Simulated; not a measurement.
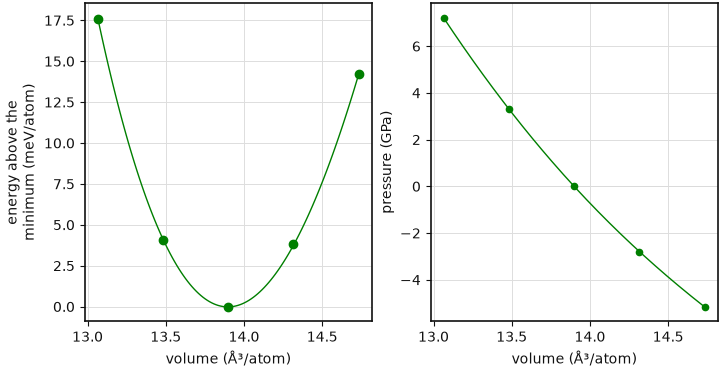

The plot gives the computed energy above the minimum and pressure against volume for LiCu₂P₂, space group I4/mmm (No. 139).

The given structure:
```xyz
5
Lattice="-1.9195 1.9195 4.7156 1.9195 -1.9195 4.7156 1.9195 1.9195 -4.7156" Properties=species:S:1:pos:R:3 pbc="T T T"
Li    0.0000    0.0000    0.0000
Cu    0.0000    1.9195    2.3578
Cu    1.9195    0.0000    2.3578
P     0.0000    0.0000    3.6442
P     0.0000    0.0000    5.7870
```

Computed with an electronic-structure code: third-order Birch-Murnaghan fit to density functional energies at scaled volumes of the given relaxed cell, shape and atoms relaxed at each volume (as far as symmetry leaves them free); energies count from the fitted minimum; plane waves with PAW datasets, Γ-centred k mesh. Level: PBEsol, no spin polarisation.

| setting | value |
| --- | --- |
| wave cutoff | 420 eV |
| k mesh | 14×14×14 |
| occupations | Gaussian |
| smearing width | 0.1 eV |

### How stiff is the solid, and where is its volume at rest?

A third-order Birch–Murnaghan fit gives V0 = 13.90 Å³/atom, B0 = 101 GPa and B′ = 4.6.

### How does the pressure vary with volume?

It falls from 7.21 GPa at volume 13.065 Å³/atom to −5.16 GPa at 14.733 Å³/atom, and changes sign near 13.90 Å³/atom.

The computed values:

| volume (Å³/atom) | energy above the minimum (meV/atom) | pressure (GPa) |
| --- | --- | --- |
| 13.065 | 17.6 | 7.21 |
| 13.482 | 4.1 | 3.31 |
| 13.899 | 0.0 | 0.00 |
| 14.316 | 3.8 | −2.79 |
| 14.733 | 14.2 | −5.16 |

Wall time of the runs with 5 atoms in the input, where recorded: PBEsol fixed-volume relaxation (4 runs), 1.9 to 3.4 min each; PBEsol cell relaxation, 3.7 min. They ran on one thread of Arm Neoverse V1. Launch command: `dft run input.yaml --threads 1 --pin off --max-ram 2560MiB --backend cpu --events-out ev --progress --plain --runs-dir out`. Each time covers all that its run computed. The hosts were shared, and the program was a development build.
